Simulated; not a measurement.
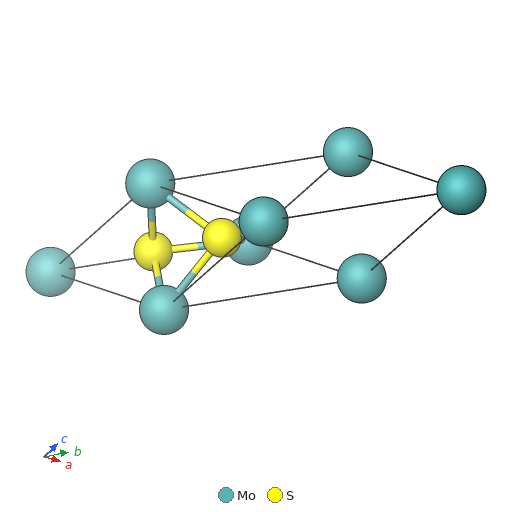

System: MoS₂, space group R3m (No. 160). The picture shows the cell.

Input file:
```
crystal:
  lattice:
    - [1.58, 0.9122134253, 6.15]
    - [-1.58, 0.9122134253, 6.15]
    - [0.0, -1.8244268506, 6.15]
  atoms:
    - { symbol: Mo, position: [0.0, 0.0, 0.0] }
    - { symbol: S, position: [0.417, 0.417, 0.417] }
    - { symbol: S, position: [0.25, 0.25, 0.25] }
kpoints:
  mp_grid: { grid: [10, 10, 10] }
scf:
  occupations: { method: fixed }
hamiltonian:
  xc: pbesol
  pseudopotentials: { kind: all_electron, datasets: crystal }
output: {}
dielectric: {}
```

Launched with:
```bash
dft run input.yaml --threads 2 --pin off --max-ram 8192MiB --backend cpu --events-out ev --progress --plain --runs-dir out
```

How it was computed, with an electronic-structure code: Born effective charges by linear response at the zone centre, in units of the proton charge, Cartesian axes of the given cell; all-electron DFT with PAW datasets made for the crystal, no spin polarisation. Level: PBEsol.

k mesh 10×10×10; occupations fixed; potentials all electron PAW datasets made for the crystal; wave cutoff 340 eV; density cutoff 1360 eV.

Predict the mean Born effective charge of each atom. The cases: Mo; S 1; S 2.

The largest in size is that of Mo, −0.97 e, and the charges add up to 0.00 e. Mo is the most anisotropic: its diagonal components run from −1.08 to −0.74 e. The Born charge xx, in e, is −1.085 for Mo, 0.537 for S 1 and 0.548 for S 2. The Born charge zz, in e, is −0.745 for Mo, 0.330 for S 1 and 0.415 for S 2.

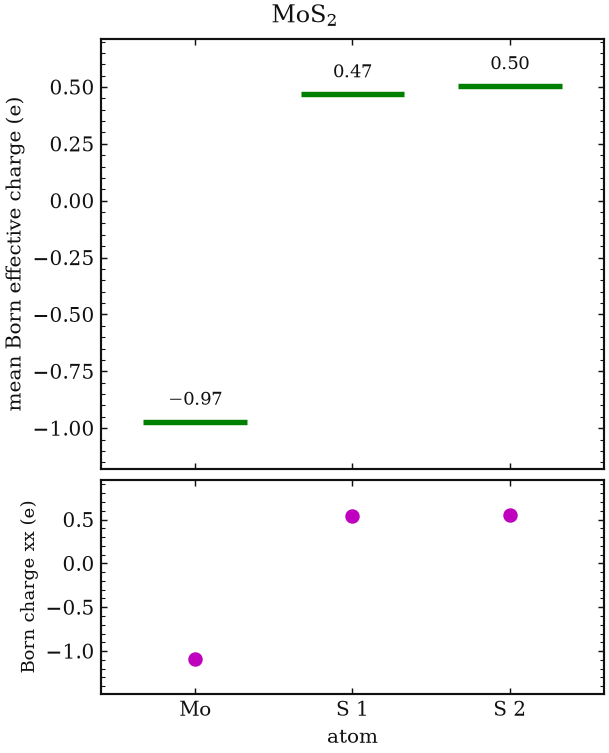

Timing: the run behind this (3 atoms in its input) took 3.5 min on 2 threads of Arm Neoverse V2, with a peak memory of 2.2 GiB. The host was shared with other jobs. The program was a development build.
